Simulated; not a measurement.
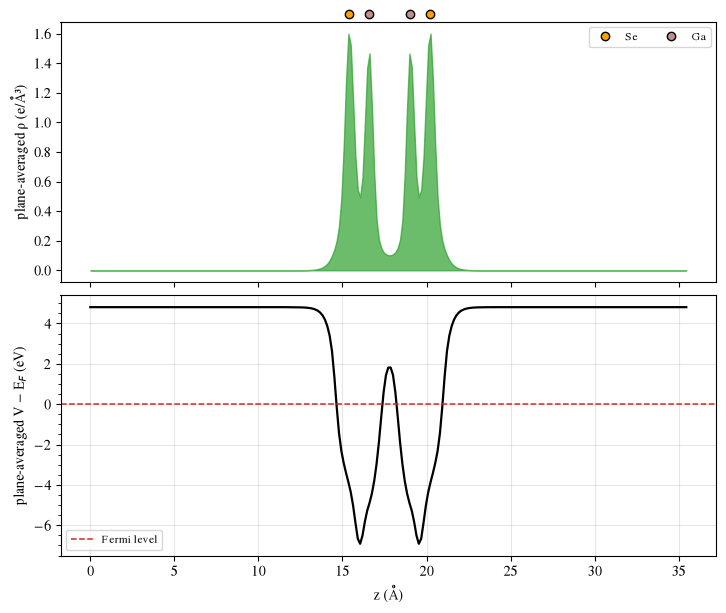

GaSe (slab). Plane average of the electrostatic potential (local pseudopotential plus Hartree) felt by an electron and of the valence charge density (pseudo) across the slab. Circles mark the heights of the atoms.

Method: DFT PBE+D3(BJ), scalar-relativistic, plane waves, PAW.

```yaml
crystal:
  lattice:
    - [3.77030, 0.00000, 0.00000]
    - [-1.88515, 3.26518, 0.00000]
    - [0.00000, 0.00000, 35.59027]
  atoms:
    - { symbol: Se, position: [0.33333, 0.66667, 0.43246] }
    - { symbol: Ga, position: [0.66667, 0.33333, 0.46566] }
    - { symbol: Ga, position: [0.66667, 0.33333, 0.53437] }
    - { symbol: Se, position: [0.33333, 0.66667, 0.56757] }
```

Q: How far above the Fermi level of the calculation is the vacuum level?

A: 4.8 eV. The slab has a gap, so where the Fermi level lies in it, or at its edge, is a convention, and this isn't a work function in the metallic sense.

Q: What are the slab's thickness and the vacuum gap?

A: The outermost nuclei are 4.8 Å apart, in 4 atomic planes; the rest of the cell's height, 30.8 Å, is vacuum.

The run behind this (4 atoms in its input) needed 45 s of wall time on 2 threads of AMD EPYC (Zen 3), with a peak memory of 0.77 GiB. The command was `dft run input.yaml --threads 2 --pin off --max-ram 5120MiB --backend cpu --events-out ev --progress --plain --runs-dir out`. The host was shared, so the time is rough. The program was a development build.
